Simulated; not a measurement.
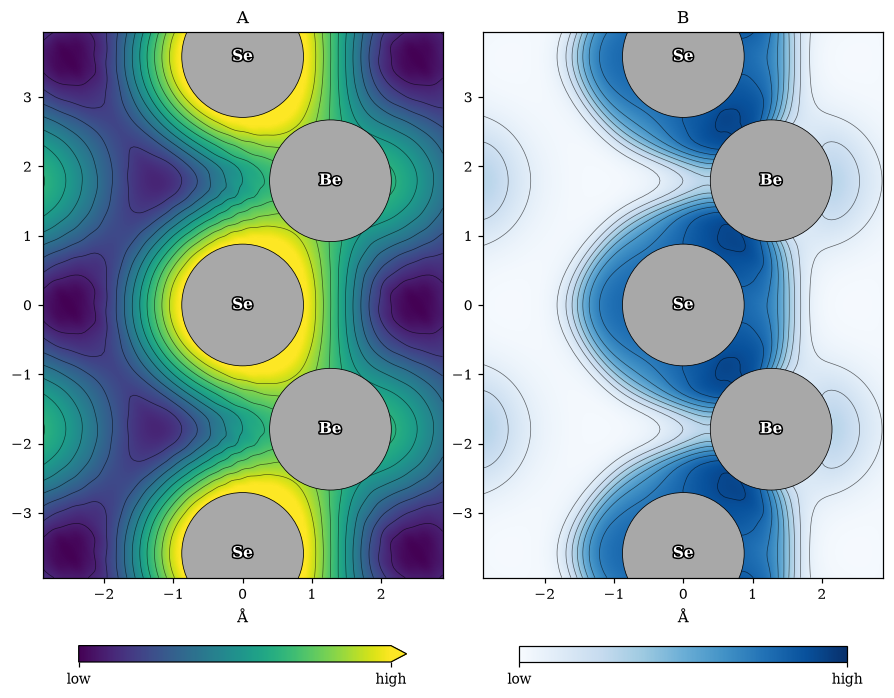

BeSe: 2 fields on the (011) plane of the conventional cell, with unlabelled colour scales. Grey discs cover the atomic cores.

Space group F-43m; computed pressure about 4 GPa in this cell.

Method: Kohn-Sham DFT of a periodic cell, HSE06, built-in PAW.

```
Se Be
1.0
     5.07000    0.00000    0.00000
     0.00000    0.00000   -5.07000
     0.00000    5.07000    0.00000
Se Be
4 4
Direct
  0.75000 0.75000 0.25000
  0.25000 0.75000 0.75000
  0.25000 0.25000 0.25000
  0.75000 0.25000 0.75000
  0.50000 0.50000 0.00000
  0.00000 0.50000 0.50000
  0.00000 0.00000 0.00000
  0.50000 0.00000 0.50000
```

### Match the panels to the quantities (electron localisation function and valence pseudo-density).

Panel A: valence pseudo-density. Panel B: electron localisation function. From the grid: Be–Se (2.20 Å): ρ is about 0.63 e/Å³ halfway; the ELF peaks at about 0.90 between the atoms; a shared but strongly polarised pair.

Run time: the HSE06 band structure behind this (2 atoms in its input) took 39 s on one NVIDIA H100 GPU, with 2 threads of AMD EPYC 7R13 (Zen 3). The host was shared, and the program was a development build.
